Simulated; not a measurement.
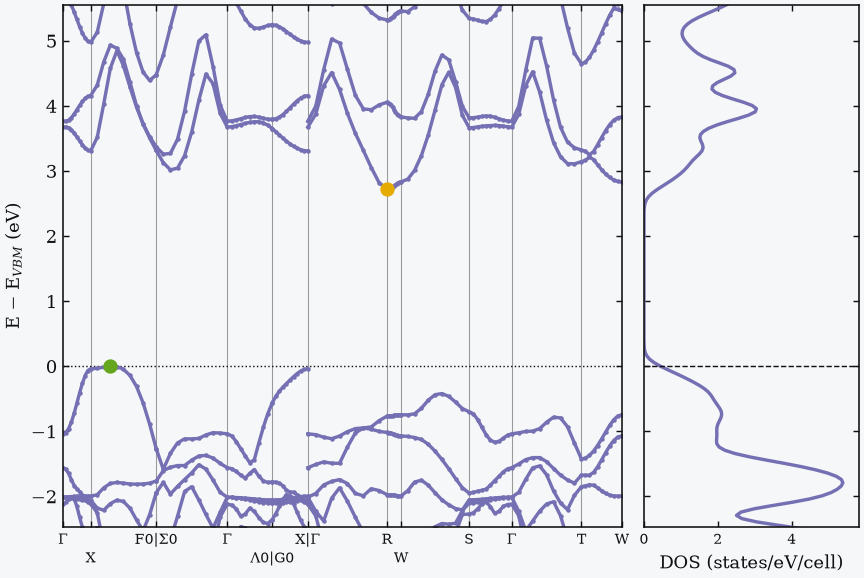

Band structure and density of states of P3N5, space group Imm2 (No. 44), 8 atoms in the cell. Computed with an electronic-structure code: DFT, PBE, plane waves, PAW, no spin polarisation, 12×12×12 k mesh, 420 eV cutoff. Energies are counted from the top of the valence band. The curve is built from the levels of the k mesh with Gaussians 0.3 eV wide, which also blur the band edges.

The bands leave a gap. The gap along this path is 2.72 eV and indirect, from the valence-band top between X and F0 to the conduction-band bottom at R; the smallest direct gap is 3.35 eV, at X. The top valence band spans 1.6 eV and the lowest conduction band 2.1 eV. The direct gaps are 3.49 eV at R, 4.36 eV at S and 4.57 eV at T. Within the window shown, the tallest peak of the filled states lies 1.8 eV under the valence-band top, at about 5.4 states per eV and cell.

The atoms aren't at rest in this cell (largest force 0.5 eV/Å), so the relaxed material can differ. The cell is at 7 GPa in this functional.

Time and hardware: the PBE band structure behind this (8 atoms in its input) took 23 s of wall time on 2 threads of AMD EPYC 7R13 (Zen 3). The command was `dft run input.yaml --threads 2 --pin off --max-ram 20275MiB --backend cpu --events-out ev --progress --plain --runs-dir out`. The host was shared, and the program was a development build.
